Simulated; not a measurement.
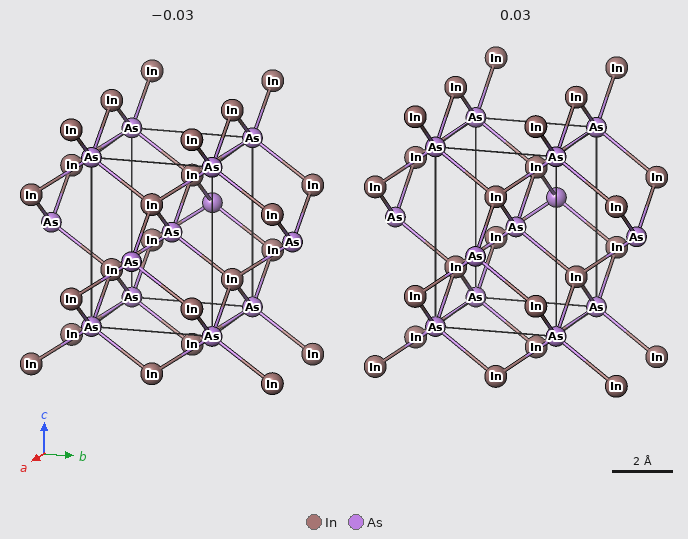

Solid InAs (set up in F-43m), under strain along c alone (the other axes held, atoms fixed by symmetry), with energies (extrapolated to zero smearing) counted from the relaxed crystal, which is the row at zero; the cubic crystal is set up in a tetragonal cell with a = a(cubic)/√2 and c = a(cubic). The picture shows the first and the last member. The picture is a ball-and-stick view of the cell of the calculation, seen slightly off an axis.

Computed with an electronic-structure code: DFT PBEsol, scalar-relativistic, plane waves, PAW. Set-up: plane-wave cutoff 420 eV; k-point mesh 12 × 12 × 10; occupations gaussian; smearing width 0.1 eV; no spin polarisation.

```tsv
strain	energy (meV/atom)	a (Å)	c (Å)
−0.03	6.32	4.304	5.905
−0.02	2.78	4.304	5.965
−0.01	0.68	4.304	6.026
0.0	0.00	4.304	6.087
0.01	?	?	?
0.02	2.76	4.304	6.209
0.03	6.13	4.304	6.270
```

Fill in the missing row.

A parabola through three neighbouring rows (0.0, 0.02, 0.03) gives, with Lagrange weights, (0.3333)(0.00) + (1.0000)(2.76) + (−0.3333)(6.13) = 0.72 meV/atom. The calculation gives 0.70 meV/atom (a = 4.304 Å, c = 6.148 Å). The estimate is 0.02 meV/atom too high. From the first member to the last: As–In 2.610 → 2.662 Å.

The whole series:

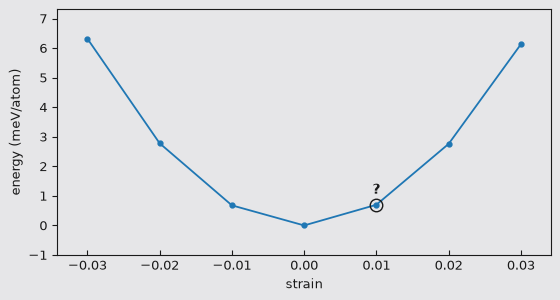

Time and hardware: 7 of the runs behind this (PBEsol single point; inputs of 4 atoms) took 56 to 90 s of wall time each (median 74 s), on one thread of Arm Neoverse V1 or Intel Xeon Platinum 8259CL (Skylake/Cascade Lake). Launch command: `dft run input.yaml --threads 1 --pin off --max-ram 2560MiB --backend cpu --events-out ev --progress --plain --runs-dir out`. The hosts were shared with other jobs. The program was a development build.
